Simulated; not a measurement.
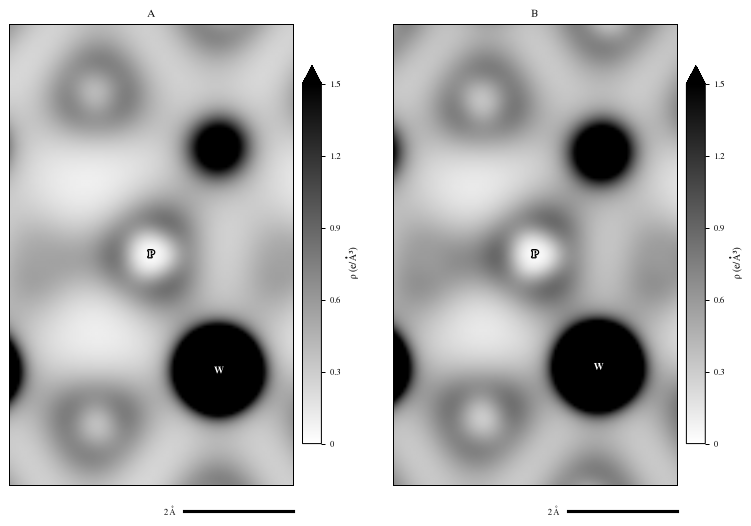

P$_{2}$W. The valence pseudo-density of two cells that differ in size and shape, on the (101) plane of each (indices in the axes of the calculation cell), at one length scale and on one colour scale; one has 12.5 and the other 14.3 Å³ an atom.

Space group C2/m.

Computed with an electronic-structure code, DFT PBEsol, scalar-relativistic, plane waves, PAW.

The density is the valence pseudo-density of a PAW calculation; it isn't the true density close to the nuclei.

The larger cell:

```cif
data_structure
_symmetry_space_group_name_H-M 'P 1'
_symmetry_Int_Tables_number 1
_cell_length_a 4.4983
_cell_length_b 4.4983
_cell_length_c 7.4316
_cell_angle_alpha 117.244
_cell_angle_beta 117.244
_cell_angle_gamma 40.773
_cell_volume 85.70
loop_
_atom_site_label
_atom_site_type_symbol
_atom_site_fract_x
_atom_site_fract_y
_atom_site_fract_z
_atom_site_occupancy
P1 P 0.13837 0.13837 0.02438 1
P2 P 0.86163 0.86163 0.97562 1
P3 P 0.60151 0.60151 0.39930 1
P4 P 0.39849 0.39849 0.60070 1
W1 W 0.84233 0.84233 0.29383 1
W2 W 0.15767 0.15767 0.70617 1
```

The smaller cell: a = 4.327 Å, b = 4.327 Å, c = 7.184 Å, α = 117.69°, β = 117.69°, γ = 39.86°.

Question: Which panel shows the smaller cell, and what does the compression change?

Answer: Panel B is the smaller cell, by 13 % in volume. From the larger cell to the smaller, P–W goes from 2.46 to 2.37 Å, and the density at its midpoint from 0.57 to 0.67 e/Å³; the pressure goes from 2.0 to 40 GPa.

Timing: of two timed runs behind this (inputs of 6 atoms), the shorter needed 4 min of wall time and the longer 4.7 min, on one thread of Arm Neoverse V1. Launch command: `dft run input.yaml --threads 1 --pin off --max-ram 2560MiB --backend cpu --events-out ev --progress --plain --runs-dir out`. The hosts were shared, so the times are rough. The program was a development build.
